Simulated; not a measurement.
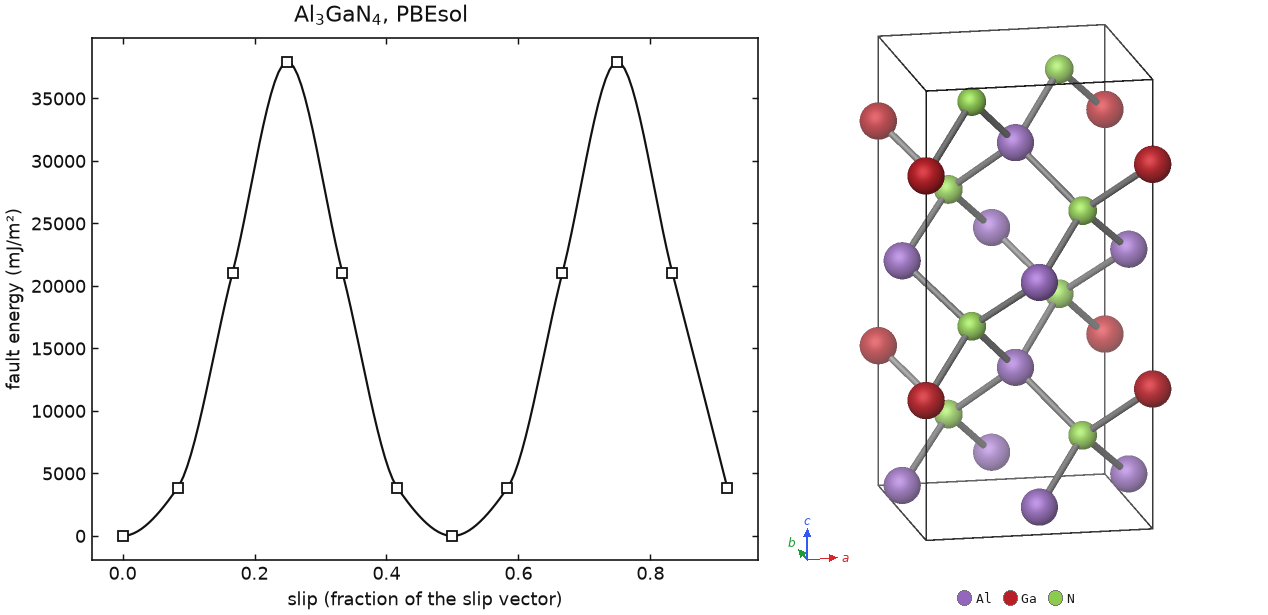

Plotted: fault energy against slip for Al₃GaN₄, space group P-43m (No. 215). The cell is drawn beside the plot.

Starting cell:
```xyz
16
Lattice="0.0000 -4.4070 0.0000 0.0000 0.0000 -4.4070 8.8140 0.0000 0.0000" Properties=species:S:1:pos:R:3 pbc="T T T"
Al    0.5394   -2.2035   -4.4070
Al    4.9464   -2.2035   -4.4070
Al    0.5394    0.0000   -2.2035
Al    4.9464    0.0000   -2.2035
Al    2.7429   -2.2035   -2.2035
Al    7.1499   -2.2035   -2.2035
Ga    2.7429    0.0000   -4.4070
Ga    7.1499    0.0000   -4.4070
N     1.6178   -1.1251   -3.2819
N     6.0248   -1.1251   -3.2819
N     1.6178   -3.2819   -1.1251
N     6.0248   -3.2819   -1.1251
N     8.2750   -1.1251   -1.1251
N     3.8680   -1.1251   -1.1251
N     8.2750   -3.2819   -3.2819
N     3.8680   -3.2819   -3.2819
```

Calculation: rigid slide of a crystal across a plane by tilting cell vector c, one fault a cell, unrelaxed, by plane-wave density functional theory with PAW datasets, free energies less that of the undisturbed cell; scalar-relativistic. Level: PBEsol, no spin polarisation.

wave cutoff 420 eV; k mesh 5×5×3; occupations Gaussian; smearing width 0.05 eV; k shift (0, 0, 0) (mesh steps); start relaxed; height of the cut 0 (fraction of cell vector c); slip vector (1, -1) (multiples of cell vectors a and b).

The points at slip 0.5833, 0.6667, 0.75, 0.8333 and 0.9167 follow from computed ones by symmetry.

How high is the barrier to slip, and is there a metastable fault?

Answer. The highest fault energy among the points, a lower bound to the barrier to rigid slip along this vector, is 37900 mJ/m² at slip 0.25; at slip 0.5 the energy lies below that of the undisturbed crystal (−4 mJ/m²), which is therefore not the lowest state along this slip.

What does the calculation give for the spacing at cut?

Answer. 1.08 Å.

Caveats: atoms far too close at some points of the scan; odd k mesh can miss points on the zone edge.

Cost: 7 of the runs behind this (PBEsol single point; inputs of 16 atoms) needed 9.1 to 17 s of wall time each (median 13 s), on 2 threads of Intel Xeon Platinum 8259CL (Skylake/Cascade Lake). Launch command: `dft run input.yaml --threads 2 --pin off --max-ram 5120MiB --backend cpu --events-out ev --progress --plain --runs-dir out`. The hosts were shared, so the times are rough. The program was a development build.
